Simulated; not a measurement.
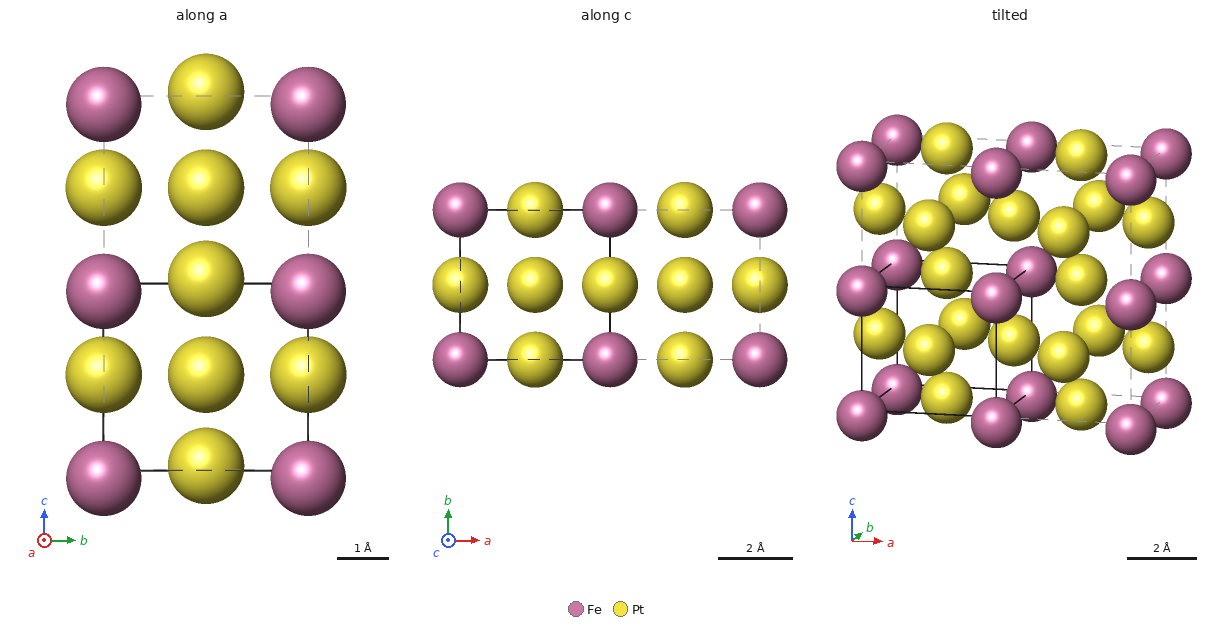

View along the a axis, along the c axis and slightly off an axis, drawn as a spheres-only model. Shown are 2×1×2 repeats of the conventional unit cell, one of them outlined in solid lines. Cell: a = 4.053 Å, b = 4.053 Å, c = 3.705 Å, α = 90.00°, β = 90.00°, γ = 90.00°.

This is FePt$_{3}$. The symmetry is that of P4mm (No. 99), on a primitive tetragonal lattice. Content of the cell: 1 Fe, 3 Pt (Z = 1).

The structure comes from a structure as deposited in the Crystallography Open Database. The cell was then strained or its atoms displaced on purpose. A calculation with the program used it as input.

At this level of theory the cell isn't at rest (stretched, at -10 GPa and force components up to 0.9 eV/Å), so its distances can differ from those at equilibrium, the more so the softer the solid.

Cost: the PBEsol single point behind this (4 atoms in its input) took 53 s on one thread of Intel Xeon 6975P-C (Granite Rapids), with a peak memory of 0.74 GiB. The host was shared, and the program was a development build.
